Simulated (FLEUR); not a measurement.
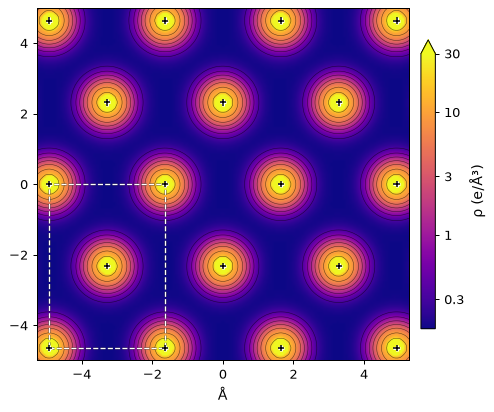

The electron density on a plane through atoms (crosses mark nuclei in the plane).

All numbers below come from Kohn-Sham DFT of a periodic cell, PBE, all-electron (FLEUR MaX-R8.1 (later development tree)).

Candidates:
A. AlN, a = 3.31 Å, b = 3.31 Å, c = 4.19 Å, α = 90.00°, β = 90.00°, γ = 120.00°. Space group P6₃/mmc; a cell that goes back to a database of computed crystals (as listed there, or changed since), not necessarily the ambient phase.
B. Ti, a = 3.28 Å, b = 3.28 Å, c = 3.28 Å, α = 90.00°, β = 90.00°, γ = 90.00°. Space group Im-3m.
C. CuI, a = 6.06 Å, b = 6.06 Å, c = 6.06 Å, α = 90.00°, β = 90.00°, γ = 90.00°. Space group F-43m.

Which system is this?

Answer. Candidate B: Ti on the (011) plane of the conventional cell, which holds Ti. Ti–Ti (2.84 Å): ρ is about 0.19 e/Å³ halfway.

Time and hardware: 3 timed runs behind this (PBE single point) took 12 to 61 s of wall time each, on one thread of various Arm Neoverse and Intel Xeon processors. The hosts were shared with other jobs, which can slow a run.
